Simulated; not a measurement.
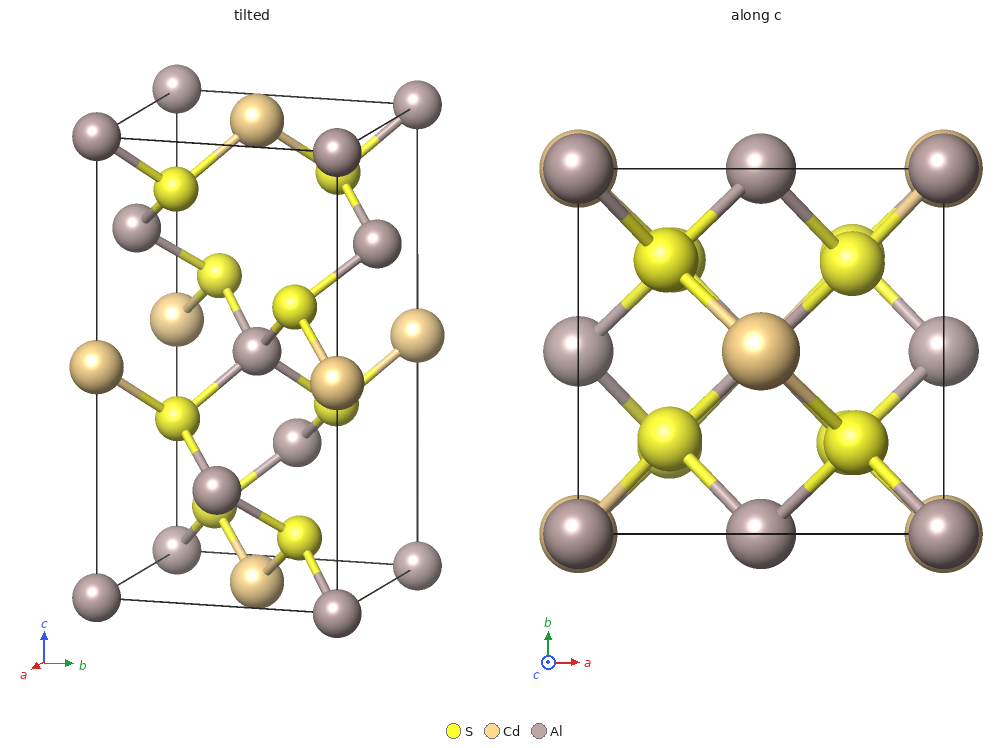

Figure: ball-and-stick view slightly off an axis and along the c axis. The wireframe shows the conventional unit cell. Cell: a = 5.56 Å, b = 5.56 Å, c = 10.31 Å, α = 90.00°, β = 90.00°, γ = 90.00°.

The structure is a structure as deposited in the Crystallography Open Database, scaled to 99.6 % of the listed volume; no relaxation was done. It was run through an electronic-structure code as a DFT input.

Summary of the structure:

Chemical formula Al2CdS4. The symmetry is that of I-4 (No. 82), on a body-centred tetragonal lattice. The cell comprises 2 formula units: 4 Al, 2 Cd, 8 S. S sits among two Al and one Cd in a trigonal pyramidal arrangement (about 2.4 Å to Al, 2.4 Å to Cd). The coordination shell of Cd holds four S in a tetrahedral arrangement at about 2.4 Å. Al is linked to four S in a distorted tetrahedral arrangement at about 2.3 Å. The bonds build a three-dimensional framework.

Theory: DFT, PAW plane waves, r2SCAN. Numerical settings: a cutoff energy of 500 eV, k-points about 0.26 Å⁻¹ apart, Fermi-Dirac smearing of 0.075 eV, no spin polarisation.

Is the electronic structure metallic or gapped?

An insulator at this level, with a gap of 3.21 eV on the k-mesh.

What does a Bader analysis give?

Al +2.29 e; Cd +0.93 e; S -1.38 e.

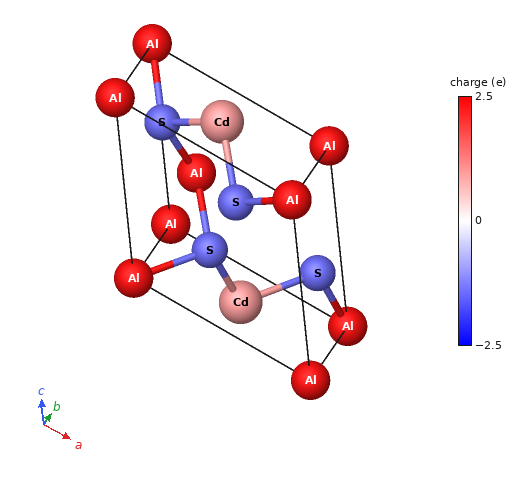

The atoms coloured by those charges. The run's cell of 7 atoms is drawn in a reduced setting, so axes and origin can differ from the first picture.

Does the calculation find this structure at rest?

No. The largest force is 1.98 eV/Å, on S. The pressure is -1.5 GPa, so the cell would contract.

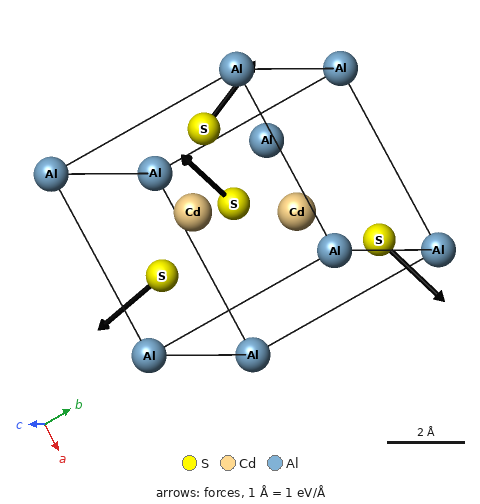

The forces as arrows. The run's cell of 7 atoms is drawn in a reduced setting, so axes and origin can differ from the first picture.

The run behind this (7 atoms in its input) needed 2.1 min on one thread (processor not recorded). The program was a development build.
